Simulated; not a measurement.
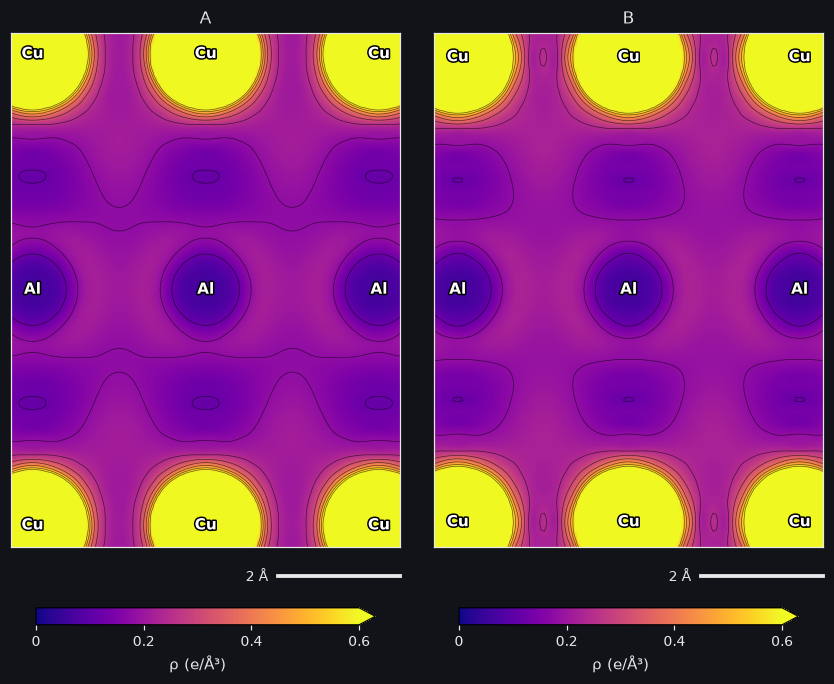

Al3Cu. The valence electron density of two cells that differ in size, on the (010) plane of each (indices in the axes of the calculation cell), at one length scale and on one colour scale; one has 14.8 and the other 15.4 Å³ an atom.

Theory: DFT PBE, scalar-relativistic, plane waves, PAW.

Core electrons are frozen (PAW), and the valence fields are smoothed inside the atomic spheres.

> Which panel shows the smaller cell, and what does the compression change?

Panel B is the smaller cell, by 4 % in volume. From the larger cell to the smaller, the shortest Cu–Cu contact goes from 2.83 to 2.79 Å, and the density at its midpoint from 0.21 to 0.25 e/Å³; Al–Al goes from 2.83 to 2.79 Å; the pressure goes from −1.7 to 2.0 GPa.

Two timed runs behind this (PBE fixed-volume relaxation; inputs of 4 atoms) needed 18 s of wall time each, on one thread of AMD EPYC 9R45 (Zen 5). The hosts were shared, so the times are rough. The program was a development build.
